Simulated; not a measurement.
## LaBi3 (Pm-3m): the states at the Fermi level

Input

```yaml
crystal:
  lattice:
    - [5.01175659, 0.0, 0.0]
    - [0.0, 5.01175659, 0.0]
    - [0.0, 0.0, 5.01175659]
  atoms:
    - { symbol: La, position: [0.0, 0.0, 0.0] }
    - { symbol: Bi, position: [0.5, 0.0, 0.5] }
    - { symbol: Bi, position: [0.0, 0.5, 0.5] }
    - { symbol: Bi, position: [0.5, 0.5, 0.0] }
basis:
  ecutwfc: 420
kpoints:
  mp_grid: { grid: [8, 8, 8] }
hamiltonian:
  xc: pbe
scf:
  occupations: { method: gaussian, width: 0.05 }
output:
  forces: true
  eigenvalues: true
  eigenstates:
    nscf_kmesh: { grid: [24, 24, 24] }
    top_band: c6
    de_dk: true
    localisation: true
  stress: true
checkpoint:
  write: ck
  compress: false
  write_wavefunctions: false
  write_every: 100000
```

Command:

```sh
dft run input.yaml --threads 1 --pin off --max-ram 3072MiB --backend cpu --events-out ev --progress --plain --runs-dir out
```

Method: DFT PBE, scalar-relativistic, plane waves, PAW; levels and slopes on a dense k mesh at the converged density. No spin polarisation. k mesh for the levels: 24×24×24. Cell and positions as given, without relaxation. The cell comes from a database of computed structures, not from a measurement.

## 1. The sheets

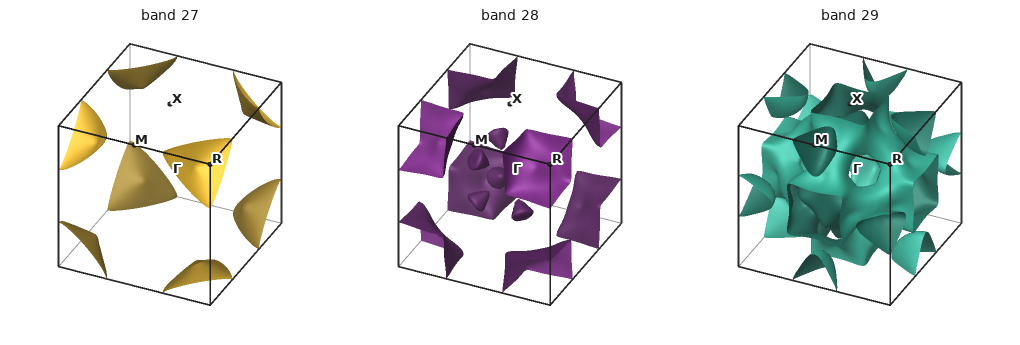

Computed Fermi surface of this crystal. Each panel holds one band. The brighter face of a sheet looks towards empty states.

> What does each sheet look like, and where are the electron and hole pockets?

Three bands cross the Fermi level; this is a three-dimensional metal.

Band 27: one hole pocket centred at R (8.8 % of the zone).
Band 28: one hole pocket centred at R (17 % of the zone) and eight hole pockets on the Γ–R line (each 0.09 % of the zone).
Band 29: three electron pockets centred at M (each 2.2 % of the zone) and an open network that joins neighbouring zones in all directions (the band is filled at M and X and empty at Γ and R).
A pocket cut by a face of the zone is counted once with the part on the opposite face.

> What does the calculation give for N(E_F) and the Drude plasma frequency?

The density of states at the Fermi level is 2.3 states/eV per primitive cell. The intraband plasma frequency is 5.8 eV in all directions.

## 2. Cuts and bands

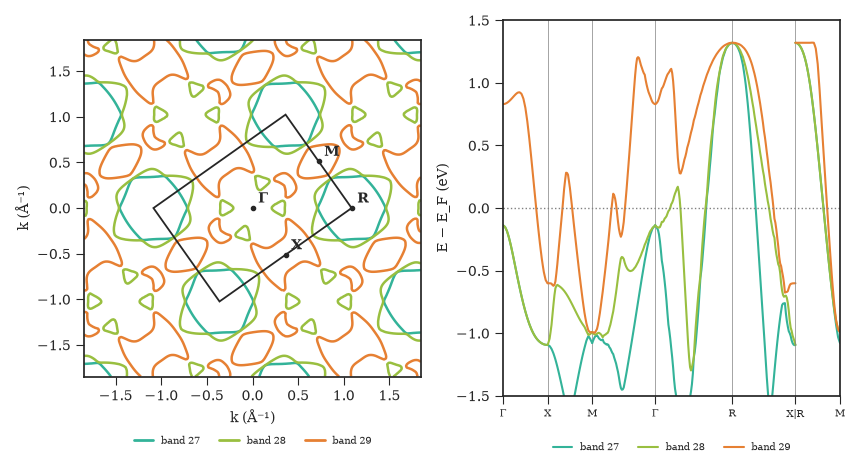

This crystal: cut through the Fermi surface in the plane through Γ, R and M, and the bands that cross the Fermi level.

> Give each band's level at the labelled points, in eV from the Fermi level.

```tsv
band	Γ	R	M	X
band 27	−0.14	+1.32	−1.08	−1.09
band 28	−0.14	+1.32	−0.99	−1.09
band 29	+0.83	+1.32	−0.99	−0.60
```

Negative values are filled states.

## 3. Speeds

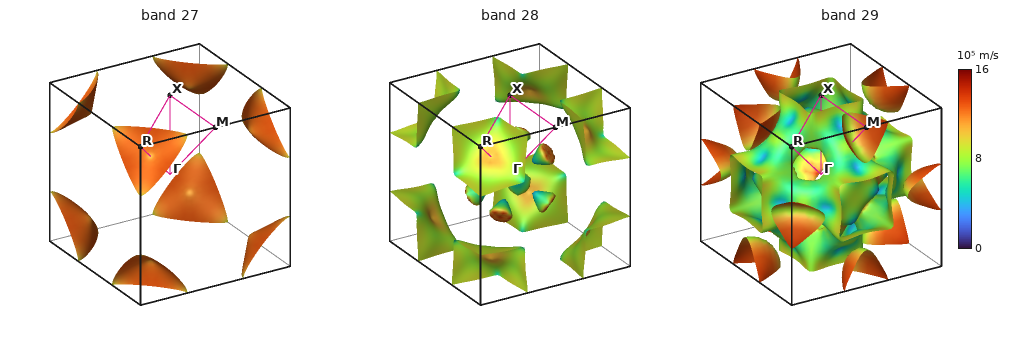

Fermi surface of this crystal, coloured by the Fermi speed.

> How fast are the electrons on each sheet?

Band 27: 11 to 13 × 10⁵ m/s over most of the sheet, 12 × 10⁵ m/s on average over states. Band 28: 5.3 to 11 × 10⁵ m/s over most of the sheet, 8.4 × 10⁵ m/s on average over states. Band 29: 5.3 to 13 × 10⁵ m/s over most of the sheet, 8.2 × 10⁵ m/s on average over states.

> Which of these bands adds most to the density of states at the Fermi level?

Band 29, with 1.5 of 2.3 states/eV per cell.

## 4. Weight on the atoms

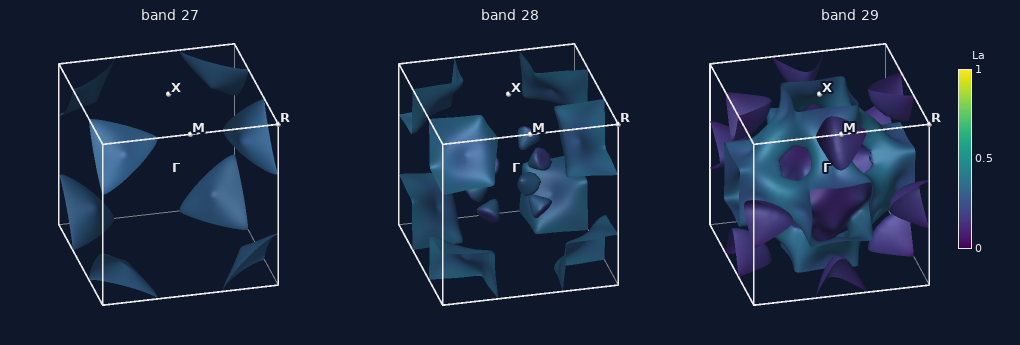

Fermi surface of this crystal, coloured by the weight of the states on La (Voronoi cells).

> On which elements do the states at the Fermi level lie?

Band 27: Bi (69 %) and La (31 %). Band 28: Bi (69 %) and La (31 %). Band 29: Bi (74 %) and La (26 %).

Spin-orbit coupling is left out; with La and Bi it can split, shift or remove sheets. Necks and pockets thinner than about two mesh steps aren't resolved, so separate pockets may in truth be joined.

Time for the whole run: 110 s on 1 thread of Arm Neoverse V1 (shared host), peak memory 1 GiB.
